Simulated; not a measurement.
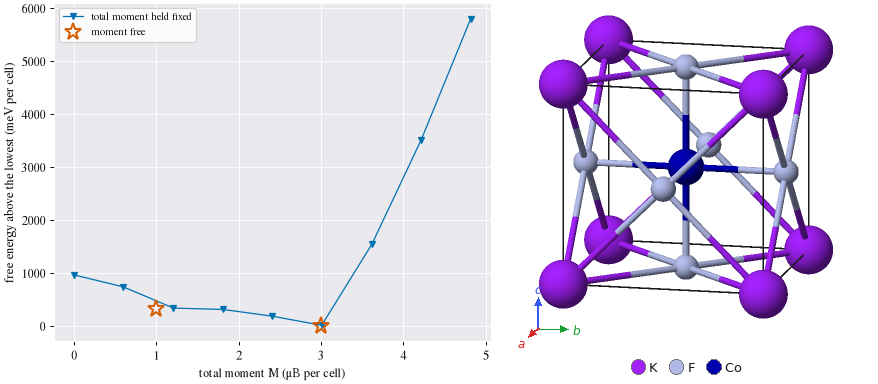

Beside the plot: the structure in its conventional cell.

Fixed-spin-moment scan.
System: KCoF$_{3}$ (Pm-3m, 5 atoms in the cell).
Method: DFT, PBE+U, PAW, plane waves, scalar-relativistic; cutoff 420 eV, 5×5×5 k-mesh, Fermi–Dirac smearing of 0.05 eV, collinear spins, U = 3 eV on Co d.

> What does the curve say about the magnetic state?

Among the held moments the energy is lowest at M = 3 μB. The best free run ends at M = 3.0 μB, at or below every held value. Antiparallel orders weren't tried, and these are the states found from these starts; lower ones may exist.

> How far does the point at M = 0 lie above the minimum?

About 970 meV per cell. That run is non-magnetic, so this is the energy of forming the moments.

Cost: 11 timed runs behind this (inputs of 5 atoms) took 1.8 to 2.7 s of wall time each (median 2.5 s), on 2 threads (processor not recorded). The program was a development build.
